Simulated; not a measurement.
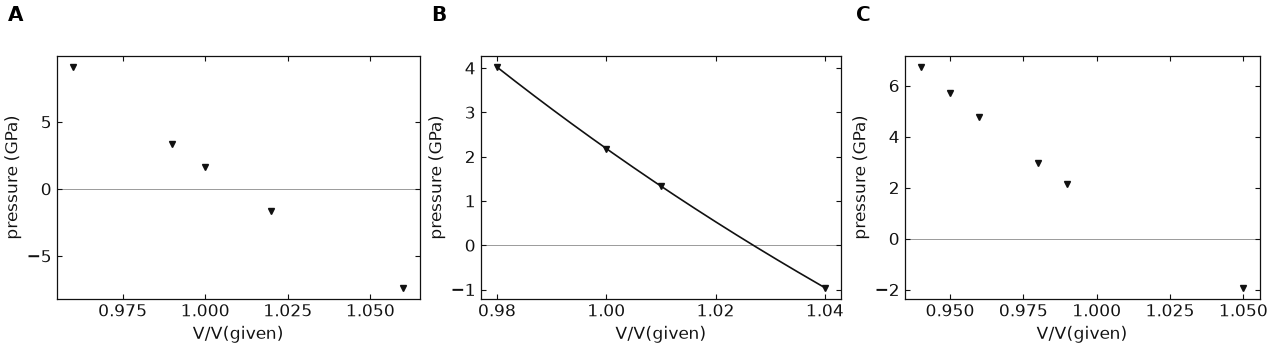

Each panel shows the pressure against V/V(given) for one of these solids: C, R-3m (No. 166), 14.6 Å³/atom; CaF₂, Fm-3m (No. 225), 13.6 Å³/atom; ZnS, F-43m (No. 216), 19.8 Å³/atom.

Calculation: periodic Kohn-Sham DFT of a crystal at fixed atoms, scaled to the stated factor times the given cell; pressure positive in compression, energy less spherical unpolarised free atoms. Level: PBE.

Q: Match the panels to the solids.

A: A is C (pressure from −7.4 GPa to 9.1 GPa); B is CaF₂ (pressure from −0.959 GPa to 4.020 GPa); C is ZnS (pressure from −1.927 GPa to 6.727 GPa).

For C, limits of the calculation: no gap: field gradients move with the k mesh; the atomic fractions, and in a volume scan the shape, are frozen while scaling, which makes layered, chain and framework solids too stiff.

Time and hardware: 15 timed runs behind this (inputs of 2 to 4 atoms) needed 1.6 to 63 s of wall time each (median 6.5 s), on one thread of various Arm Neoverse and Intel Xeon processors. The hosts were shared, so the times are rough. The program was a development build.
